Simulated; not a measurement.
CsIO3: several calculations on one system

## 1. Vibrations

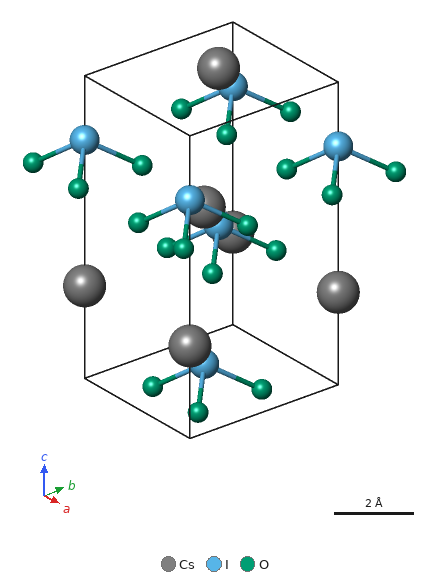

Normal modes of a crystal of CsIO3, at the zone centre. Style: ball-and-stick. Shown: the conventional cell (3 times the calculation's cell), from a free direction. Lengths and directions refer to the drawn axes. Only the shorter bonds are drawn.

The calculation used an electronic-structure code, DFT PBEsol, scalar-relativistic, plane waves, PAW.

The input:
```yaml
crystal:
  lattice:
    - [3.2593966184, 1.881813515, 2.6712591791]
    - [-3.2593966184, 1.881813515, 2.6712591791]
    - [0.0, -3.7636270301, 2.6712591791]
  atoms:
    - { symbol: Cs, position: [0.3056744363, 0.3056744363, 0.3056744363] }
    - { symbol: I, position: [0.7877662051, 0.7877662051, 0.7877662051] }
    - { symbol: O, position: [0.8245314563, 0.3946964461, 0.8245314563] }
    - { symbol: O, position: [0.8245314563, 0.8245314563, 0.3946964461] }
    - { symbol: O, position: [0.3946964461, 0.8245314563, 0.8245314563] }
basis:
  ecutwfc: 420
kpoints:
  mp_grid: { grid: [6, 6, 6] }
hamiltonian:
  xc: pbesol
scf:
  occupations: { method: fixed }
output:
  eigenvalues: true
phonons:
  method: dfpt
  dielectric: true
  rigid_motions: translations
  eigenvectors: true
```

Frequencies are those without the non-analytic (LO–TO) term.

Give the spectrum at this point.

Answer. The calculation's cell holds 5 atoms, so there are 12 optical modes, in 8 levels. The optical modes span 3A₁ + 4E + A₂. No level is unstable.

```csv
level,symmetry,frequency (cm⁻¹),activity
1,A₁,79,infrared- and Raman-active
2,E,80,infrared- and Raman-active
3,A₂,133,silent
4,E,160,infrared- and Raman-active
5,E,284,infrared- and Raman-active
6,A₁,321,infrared- and Raman-active
7,E,696,infrared- and Raman-active
8,A₁,726,infrared- and Raman-active
```

The modes drawn as arrows (one member of each degenerate set), 6 of the levels:

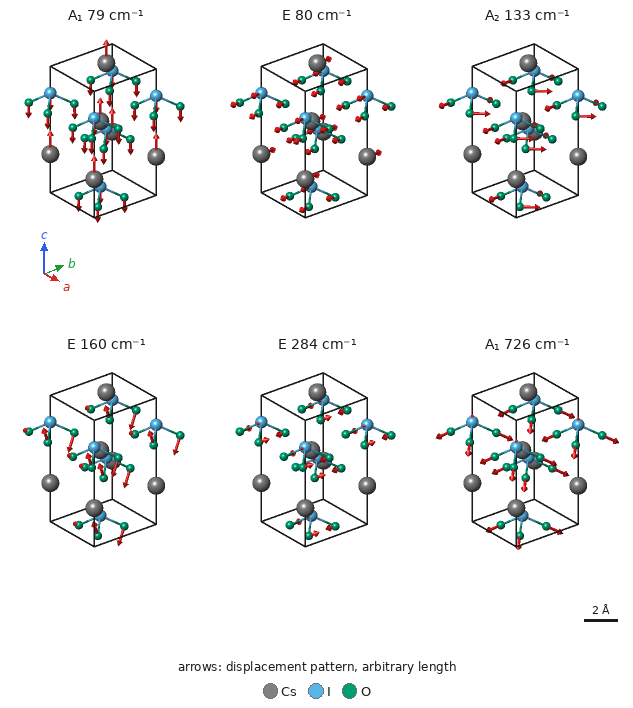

## 2. Vibrations

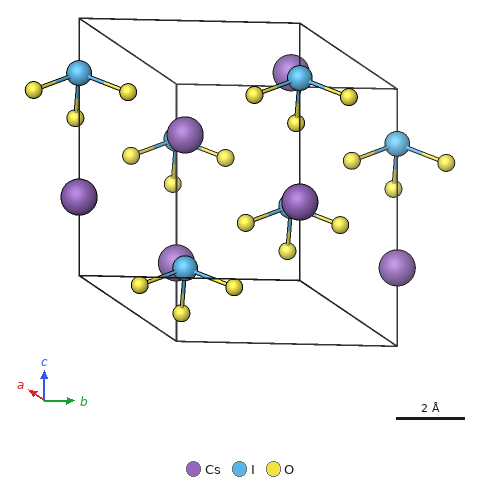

Normal modes of crystalline CsIO3 at 1.02 times its rest volume, space group R3m (No. 160), at the zone centre. The picture is a ball-and-stick view of the conventional cell (3 times the calculation's cell), seen from a free direction. Lengths and directions refer to the drawn axes. Only the shorter bonds are drawn.

Method: DFT PBEsol, scalar-relativistic, plane waves, PAW. Set-up: plane-wave cutoff 420 eV; k-point mesh 6 × 6 × 6; occupations fixed; no spin polarisation.

Frequencies are those without the non-analytic (LO–TO) term.

### Which optical modes does it have, at what frequencies, and is it stable there?

The calculation's cell holds 5 atoms, so there are 12 optical modes, in 8 levels. The optical modes span 3A₁ + 4E + A₂. No level is unstable.

| level | symmetry | frequency (cm⁻¹) | activity |
| --- | --- | --- | --- |
| 1 | A₁ | 74 | infrared- and Raman-active |
| 2 | E | 76 | infrared- and Raman-active |
| 3 | A₂ | 128 | silent |
| 4 | E | 155 | infrared- and Raman-active |
| 5 | E | 283 | infrared- and Raman-active |
| 6 | A₁ | 320 | infrared- and Raman-active |
| 7 | E | 700 | infrared- and Raman-active |
| 8 | A₁ | 729 | infrared- and Raman-active |

The displacement patterns (one member of each degenerate set), 6 of the levels:

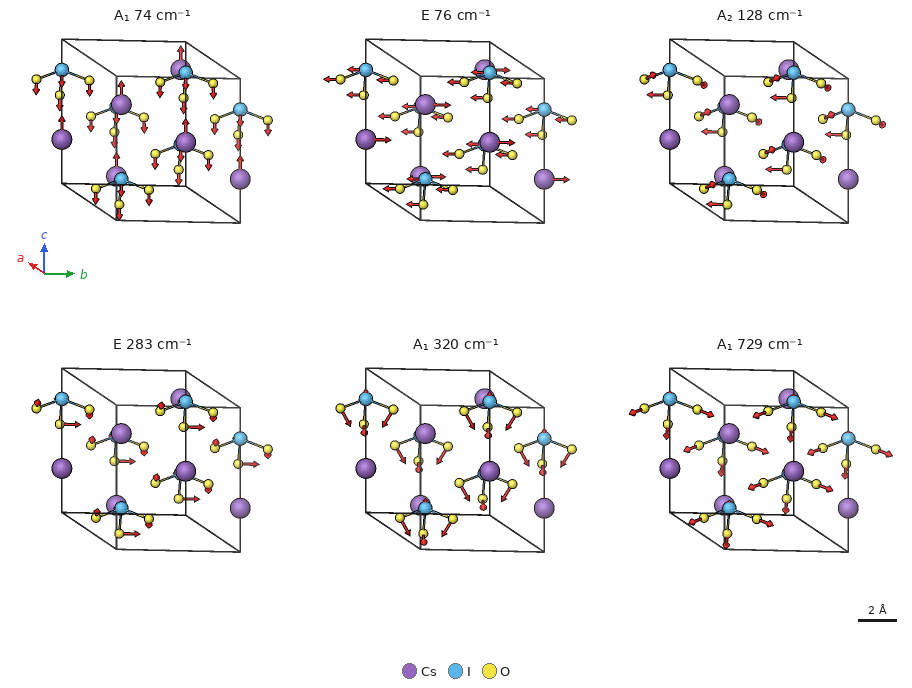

## 3. Softest mode

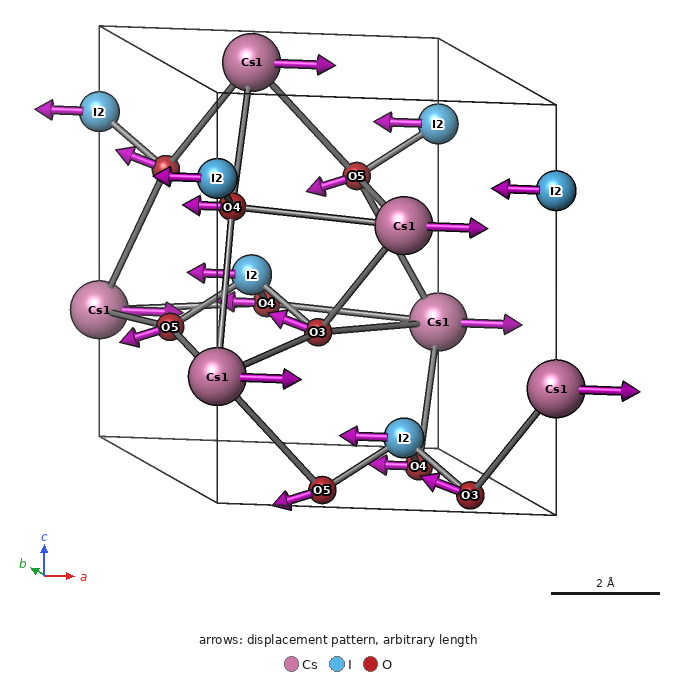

The lowest optical mode of crystalline CsIO₃ relaxed at 2 GPa, space group R3m (No. 160), at the zone centre. Displacements are drawn as purple arrows; their common scale and sign are arbitrary. A ball-and-stick model of the conventional cell (3 times the calculation's cell), seen slightly off an axis. Lengths and directions refer to the drawn axes.

These are results of an electronic-structure code, DFT PBEsol, scalar-relativistic, plane waves, PAW, not measurements. Set-up: plane-wave cutoff 420 eV; k-point mesh 6 × 6 × 6; occupations fixed; target pressure 2 GPa; no spin polarisation.

Frequencies are those without the non-analytic (LO–TO) term.

> Is this crystal at a minimum with respect to the drawn distortion?

Yes: this softest mode has a real frequency, and so have all others here. That speaks for this wave vector alone: the rest of the zone isn't judged here. This is the E mode (doubly degenerate; one member of the set is drawn) at 93 cm⁻¹, the lowest optical level, infrared- and Raman-active by symmetry. The kinetic energy is shared as Cs 56 %, I 34 %, O 10 %. Its infrared intensity is 0.94 (D/Å)²/amu for the set.

## 4. Softest mode

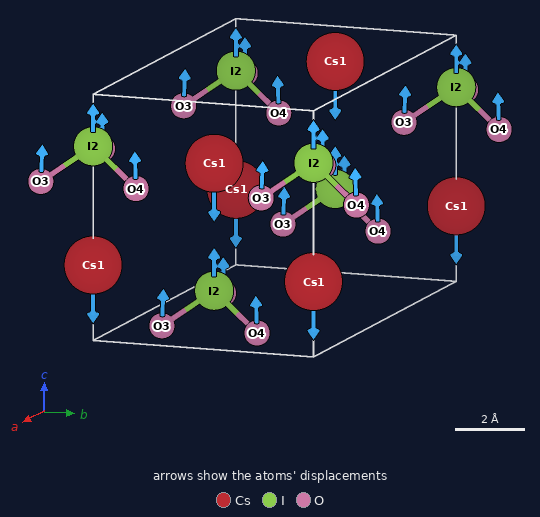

The lowest optical mode of solid CsIO3 at 0.98 times its rest volume, space group R3m (No. 160), at the zone centre. The blue arrows are the displacements of the atoms (eigenvector over the root of the mass), of arbitrary overall length and sign. Style: ball-and-stick. Shown: the conventional cell (3 times the calculation's cell), from a free direction. Lengths and directions refer to the drawn axes. Only the shorter bonds are drawn.

Method: DFT PBEsol, scalar-relativistic, plane waves, PAW.

The input:
```yaml
crystal:
  lattice:
    - [3.240563489, 1.8709402027, 2.64835046]
    - [-3.240563489, 1.8709402027, 2.64835046]
    - [0.0, -3.7418804053, 2.64835046]
  atoms:
    - { symbol: Cs, position: [0.3065351217, 0.3065351217, 0.3065351217] }
    - { symbol: I, position: [0.788731975, 0.788731975, 0.788731975] }
    - { symbol: O, position: [0.824572887, 0.3927871295, 0.824572887] }
    - { symbol: O, position: [0.824572887, 0.824572887, 0.3927871295] }
    - { symbol: O, position: [0.3927871295, 0.824572887, 0.824572887] }
basis:
  ecutwfc: 420
kpoints:
  mp_grid: { grid: [6, 6, 6] }
hamiltonian:
  xc: pbesol
scf:
  occupations: { method: fixed }
output:
  eigenvalues: true
phonons:
  method: dfpt
  dielectric: true
  rigid_motions: translations
  eigenvectors: true
```

Frequencies are those without the non-analytic (LO–TO) term.

> Is this crystal at a minimum with respect to the drawn distortion?

Yes: this softest mode has a real frequency, and so have all others here. That speaks for this wave vector alone: the rest of the zone isn't judged here. This is the A₁ mode at 83 cm⁻¹, the lowest optical level, infrared- and Raman-active by symmetry. The Cs sublattice moves against the I and O sublattices, along c; the kinetic energy is shared as Cs 57 %, I 32 %, O 11 %. Its infrared intensity is 0.52 (D/Å)²/amu.

Cost: 4 timed runs behind this (PBEsol phonon) needed 3.1 to 3.4 min of wall time each, on 2 threads (processor not recorded). The program was a development build.
